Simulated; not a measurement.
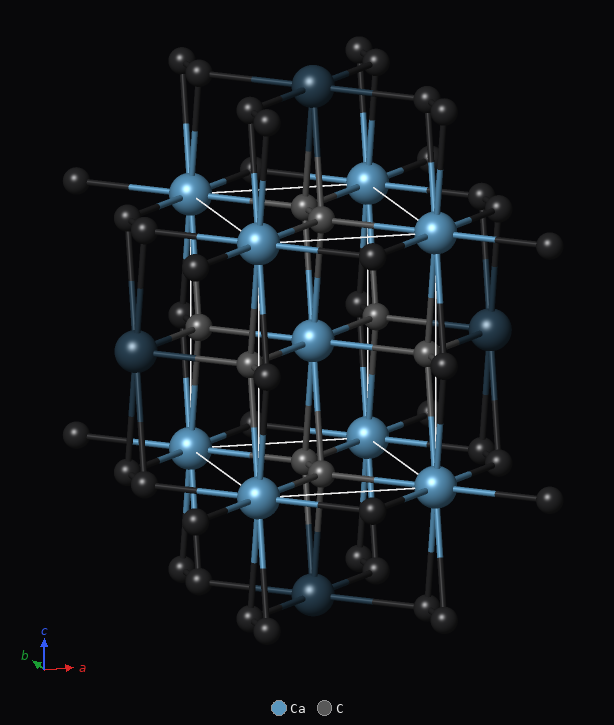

Structure drawing (ball-and-stick), viewed slightly off an axis. The lines enclose the conventional unit cell; boundary atoms appear with their images. The bonded neighbours beyond the faces are included, in fainter colours.

CaC2, space group Immm (No. 71), a = 3.779 Å, b = 5.008 Å, c = 5.330 Å, α = 90.00°, β = 90.00°, γ = 90.00°. Its origin is a structure listed in the Materials Project. The cell was then strained or its atoms displaced on purpose. It was the input of a calculation with the program.

This one geometry was computed with an electronic-structure code (DFT, plane waves, PAW) at three levels of theory: HSE06, PBE and r2SCAN. It was relaxed with r2SCAN and then strained.

**Which level gives the highest pressure at this volume, and what does that say about its equilibrium volume?**

Highest: PBE (-0.6 GPa), which points to the largest equilibrium volume. Lowest, with the smallest volume: HSE06 (-2.1 GPa) and r2SCAN (-1.9 GPa). Levels within 0.5 GPa of each other can't be told apart.

**How does the band gap change with the level of theory?**

PBE: a gap of 2.41 eV, indirect; r2SCAN: a gap of 2.79 eV, indirect; HSE06: a gap of 3.69 eV, direct.

**Collect the results in a table.**

| level | cutoff (eV) | k-mesh of the run's cell | gap (eV) | pressure (GPa) |
| --- | --- | --- | --- | --- |
| HSE06 | 420 | 6×6×6 | 3.69 | -2.1 |
| PBE | 420 | 8×8×8 | 2.41 | -0.6 |
| r2SCAN | 500 | 8×8×8 | 2.79 | -1.9 |

Gaps are taken on the k-mesh or band path of each run.

Wall time of the runs with 3 atoms in the input: PBE single point, 1.4 s; r2SCAN single point, 3.2 s; HSE06 single point, 44 s. They ran on 4 threads of Arm Neoverse V1. Launch command: `dft run input.yaml --threads 4 --pin off --max-ram 4608MiB --backend cpu --events-out ev --progress --plain --runs-dir out`. Each time covers all that its run computed. The hosts were shared, so the times are rough. The program was a development build.
